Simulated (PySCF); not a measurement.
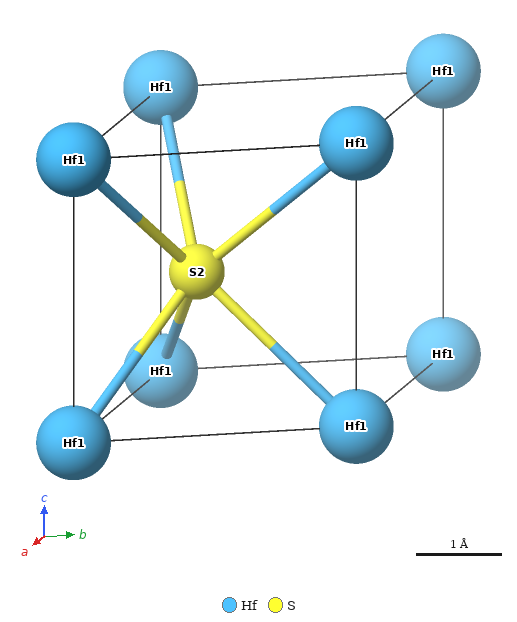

Fig. 1: The structure (ball-and-stick view of the cell of the calculation, seen slightly off an axis; atoms are numbered from 1 in the order of the input). Near neighbours in the crystal (not all of them lie inside the picture): Hf has 6 S at 2.62 Å; S has 6 Hf at 2.62 Å.

## Run report: HfS, single-point calculation

System: HfS (2 atoms in the cell).
Method: Kohn-Sham DFT of a periodic cell in Gaussian orbitals, BLYP, DZVP-MOLOPT-SR/GTH-PBE, no spin polarisation (PySCF 2.14.0).

The structure derives from a Materials Project entry. Its volume is 1.02 times that of the source entry. It belongs to a series of runs on one base structure; here: volume scaled by 1.02.

## Input file
```python
import json
import numpy as np
from pyscf.pbc import gto, scf, dft, df

cell = gto.Cell()
cell.basis = {'Hf': 'DZVP-MOLOPT-SR-GTH-q12', 'S': 'DZVP-MOLOPT-SR-GTH-q6'}
cell.pseudo = {'Hf': 'GTH-PBE-q12', 'S': 'GTH-PBE-q6'}
cell.fromfile('HfS.xyz')
cell.ke_cutoff = 80  # hartree
cell.exp_to_discard = 0.02
cell.precision = 1e-08
cell.space_group_symmetry = True
cell.symmorphic = False
cell.max_memory = 5040  # MB
cell.verbose = 4
cell.build()

res = {}
kpts = cell.make_kpts([4, 4, 3], space_group_symmetry=True, time_reversal_symmetry=True)
cell.space_group_symmetry = False  # the mesh holds the operations; no search on the supercells of the integral code
mf = dft.KRKS(cell, kpts, xc='blyp')
mf = mf.multigrid_numint()
mf = mf.smearing(sigma=0.00183747, method='fermi')  # hartree
mf.conv_tol = 1e-07
mf.max_cycle = 60

mf.kernel()
res.update(converged=bool(mf.converged), e_tot=mf.e_tot, nelec=cell.nelectron, nao=cell.nao, mesh=list(map(int, cell.mesh)), a=cell.lattice_vectors().tolist(), coords=cell.atom_coords().tolist(),
           mo_energy=[np.real(x).tolist() for x in mf.mo_energy], mo_occ=[np.real(x).tolist() for x in mf.mo_occ])
res.update(e_free=mf.e_free, e_zero=mf.e_zero)
res.update(kpts=kpts.kpts_scaled_ibz.tolist(), weights=kpts.weights_ibz.tolist())
res['parts'] = {k: float(np.real(v)) for k, v in mf.scf_summary.items() if np.isscalar(v)}
json.dump(res, open('results.json', 'w'))
if not mf.converged:
    raise SystemExit('SCF not converged')

print('levels (eV)')
for i, kp in enumerate(res['kpts'][:40]):
    print('k %7.4f %7.4f %7.4f  ' % tuple(kp), ' '.join('%.3f' % (x * 27.211386) for x in res['mo_energy'][i][:14]))

mf = mf.to_khf()  # unfold to the whole mesh
kpts = mf.kpts
# Mulliken populations
dm, s = np.asarray(mf.make_rdm1()), np.asarray(mf.get_ovlp())
sites = cell.aoslice_by_atom()[:, 2:]
tot = np.einsum('kij,kji->i', dm, s).real / len(kpts)
res['mulliken'] = [cell.atom_charge(i) - tot[a0:a1].sum() for i, (a0, a1) in enumerate(sites)]
print('Mulliken charges', np.round(res['mulliken'], 5))
res['done'] = True
json.dump(res, open('results.json', 'w'))
```

## File HfS.xyz
```
2
Lattice="3.4076151665 0.0000000000 0.0000000000 -1.7038075832 2.9510813005 0.0000000000 0.0000000000 0.0000000000 3.4519467938" Properties=species:S:1:pos:R:3 pbc="T T T"
Hf     0.0000000000      0.0000000000      0.0000000000
S      1.7038075834      0.9836937667      1.7259733969
```

Run on 4 threads of Arm Neoverse V1, 24 GiB of memory available, shared host.

Run as:
```bash
OMP_NUM_THREADS=4 python -u run.py > log
```

## The program's output
```
Discarded 0 diffused primitive functions, 0 contracted functions
time reversal: True
k-points in IBZ                         weights
  0:  0.000000,  0.000000,  0.000000    1/48
  1:  0.000000,  0.000000,  0.666667    2/48
  2:  0.500000,  0.500000,  0.000000    3/48
  3:  0.500000,  0.500000,  0.666667    6/48
  4:  0.750000,  0.250000,  0.000000    6/48
  5:  0.750000,  0.250000,  0.666667    12/48
  6:  0.750000,  0.750000,  0.000000    6/48
  7:  0.750000,  0.750000,  0.666667    12/48

******** <class 'pyscf.pbc.scf.smearing.SmearingKsymAdaptedKRKS'> ********
method = SmearingKsymAdaptedKRKS
initial guess = minao
damping factor = 0
level_shift factor = 0
DIIS = <class 'pyscf.scf.diis.CDIIS'>
diis_start_cycle = 1
diis_space = 8
diis_damp = 0
SCF conv_tol = 1e-07
SCF conv_tol_grad = None
SCF max_cycles = 60
direct_scf = True
direct_scf_tol = 1e-13

******** PBC SCF flags ********
N kpts (BZ) = 48
N kpts (IBZ) = 8
Exchange divergence treatment (exxdiv) = ewald
    madelung (= occupied orbital energy shift) = 0.12599986692105075
    Total energy shift due to Ewald probe charge = -1/2 * Nelec*madelung = -1.13399880229
DF object = <pyscf.pbc.df.fft.FFTDF object>
XC functionals = blyp
small_rho_cutoff = 0
Uniform grid, mesh = [27 27 29]
Set gradient conv threshold to 0.000316228
nelec by numeric integration = 18.00004407940434
init E= -59.3062032818617
    sigma = 0.00183747  Optimized mu = 0.567745912266  entropy = 0.115825372761
nelec by numeric integration = 17.999999999998003
    Total E(T) = -59.348862113199  Free energy = -59.3490749388467  E0 = -59.3489685260229
cycle= 1 E= -59.348862113199  delta_E= -0.0427  |g|= 1.24  |ddm|= 10.1
    sigma = 0.00183747  Optimized mu = 0.60690842527  entropy = 0.177427300458
nelec by numeric integration = 18.000000000001606
    Total E(T) = -59.2639880978161  Free energy = -59.2643141151578  E0 = -59.2641511064869
cycle= 2 E= -59.2639880978161  delta_E= 0.0849  |g|= 1.79  |ddm|= 5.47
    sigma = 0.00183747  Optimized mu = 0.573164544281  entropy = 0.116280848041
nelec by numeric integration = 17.999999999995275
    Total E(T) = -59.4411342756744  Free energy = -59.4413479382442  E0 = -59.4412411069593
cycle= 3 E= -59.4411342756744  delta_E= -0.177  |g|= 0.0251  |ddm|= 3.49
    sigma = 0.00183747  Optimized mu = 0.574483135794  entropy = 0.116131036208
nelec by numeric integration = 17.999999999995772
    Total E(T) = -59.4411636708071  Free energy = -59.4413770581022  E0 = -59.4412703644546
cycle= 4 E= -59.4411636708071  delta_E= -2.94e-05  |g|= 0.00659  |ddm|= 0.194
    sigma = 0.00183747  Optimized mu = 0.574063995447  entropy = 0.116159439829
nelec by numeric integration = 17.999999999995648
    Total E(T) = -59.441166307874  Free energy = -59.4413797473599  E0 = -59.441273027617
cycle= 5 E= -59.441166307874  delta_E= -2.64e-06  |g|= 0.000606  |ddm|= 0.041
    sigma = 0.00183747  Optimized mu = 0.574083167914  entropy = 0.116156690157
nelec by numeric integration = 17.999999999995655
    Total E(T) = -59.4411663330851  Free energy = -59.4413797675185  E0 = -59.4412730503018
cycle= 6 E= -59.4411663330851  delta_E= -2.52e-08  |g|= 3.78e-05  |ddm|= 0.00169
    sigma = 0.00183747  Optimized mu = 0.574086648853  entropy = 0.116157334816
```

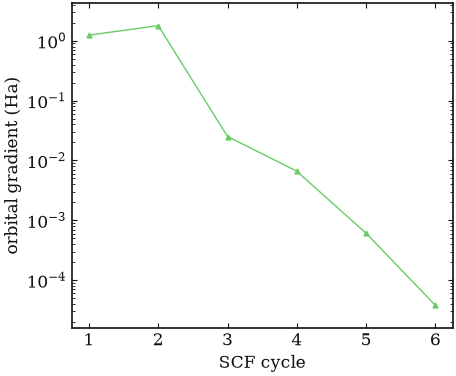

Fig. 2: Convergence of the self-consistent field: orbital gradient against the SCF cycle. The residual falls almost steadily, with no more than small rises.

```
nelec by numeric integration = 17.999999999995648
    Total E(T) = -59.4411663318879  Free energy = -59.4413797675059  E0 = -59.4412730496969
Extra cycle  E= -59.4411663318879  delta_E= 1.2e-09  |g|= 4.29e-05  |ddm|= 0.000226
converged SCF energy = -59.4411663318879
levels (eV)
k  0.0000  0.0000  0.0000   -45.511 -16.173 -15.869 -15.868 -0.766 11.372 11.372 11.464 12.550 17.154 17.974 17.974 18.497 18.497
k  0.0000  0.0000  0.6667   -45.506 -16.358 -15.853 -15.851 0.242 7.626 11.671 11.671 15.622 15.622 16.248 18.469 18.469 19.509
k  0.5000  0.5000  0.0000   -45.496 -16.212 -16.123 -15.945 0.817 7.426 10.305 11.596 13.147 16.959 19.018 19.342 19.554 19.746
k  0.5000  0.5000  0.6667   -45.490 -16.282 -16.177 -15.927 0.899 8.084 9.384 10.533 14.434 17.102 18.987 19.965 20.365 21.032
k  0.7500  0.2500  0.0000   -45.504 -16.148 -16.044 -15.907 -0.060 9.098 10.818 11.523 13.396 16.922 17.421 18.723 18.871 19.665
k  0.7500  0.2500  0.6667   -45.498 -16.321 -16.018 -15.889 0.546 8.227 9.964 11.043 14.328 16.746 17.295 18.808 19.933 21.845
k  0.7500  0.7500  0.0000   -45.496 -16.148 -16.123 -16.011 0.796 8.006 10.130 10.384 14.976 16.033 16.359 19.164 20.896 21.779
k  0.7500  0.7500  0.6667   -45.490 -16.283 -16.116 -15.991 0.899 8.728 8.908 10.068 14.656 17.935 18.726 19.359 20.379 20.925
Mulliken charges [ 0.12704 -0.12704]
```

## Results in brief

- outcome: converged
- space group (tolerance 0.01 Å): P-6m2 (187)
- electrons treated: 18
- free energy: −1617.4823 eV
- total energy: −1617.4765 eV
- Fermi energy: 15.622 eV
- gap on the k-point mesh: none (metallic)
- wall time: 22 s (CPU time 79 s)
- peak memory: 0.75 GiB

## Notes

Points of doubt noted for this run: coarse mesh. Spin–orbit coupling is left out, which matters for Hf. The k-point mesh is coarse for a cell of this size, so the results may not be converged.
